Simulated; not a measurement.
Structure data:

```cif
data_structure
_symmetry_space_group_name_H-M 'P 1'
_symmetry_Int_Tables_number 1
_cell_length_a 5.9211
_cell_length_b 5.9211
_cell_length_c 5.9211
_cell_angle_alpha 90.000
_cell_angle_beta 90.000
_cell_angle_gamma 90.000
_cell_volume 207.59
loop_
_atom_site_label
_atom_site_type_symbol
_atom_site_fract_x
_atom_site_fract_y
_atom_site_fract_z
_atom_site_occupancy
Mn1 Mn 0.00000 0.00000 0.00000 1
Se1 Se 0.25000 0.25000 0.25000 1
Mn2 Mn 0.00000 0.50000 0.50000 1
Se2 Se 0.25000 0.75000 0.75000 1
Mn3 Mn 0.50000 0.00000 0.50000 1
Se3 Se 0.75000 0.25000 0.75000 1
Mn4 Mn 0.50000 0.50000 0.00000 1
Se4 Se 0.75000 0.75000 0.25000 1
```

### Say what kind of structure these coordinates give.

The formula is MnSe. It is face-centred cubic, space group F-43m (No. 216). The arrangement is known as zinc blende (sphalerite type). The cell has 8 atoms, namely 4 Mn, 4 Se. The polyhedra are MnSe4 tetrahedra; they share corners. The Mn atoms are each bonded to four Se in a tetrahedral arrangement at 2.56 Å. Each Se atom is coordinated by four Mn in a tetrahedral arrangement at 2.56 Å. The bonds build a three-dimensional framework.

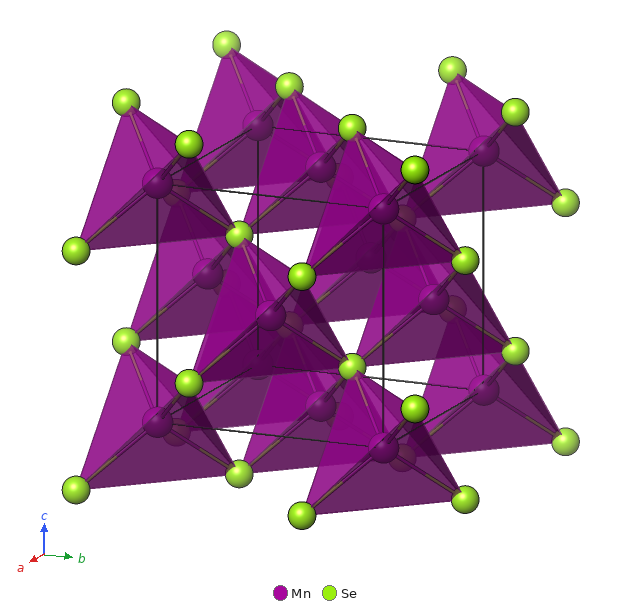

Shown here is a polyhedral view of the crystal, taken slightly off an axis. Lines trace the edges of the conventional unit cell. Some atoms of the next cells are drawn as well. Colours: manganese pink, selenium green.

The structure was taken from a structure listed in the Materials Project. Earlier steps of the study may have refined or changed the cell and positions. The program was used for an electronic-structure calculation on it.

At this level of theory the cell isn't at rest (stretched, at -5 GPa), so its distances can differ from those at equilibrium, the more so the softer the solid.

Run time: the run behind this (2 atoms in its input) took 5.5 s of wall time on one thread (processor not recorded). The program was a development build.
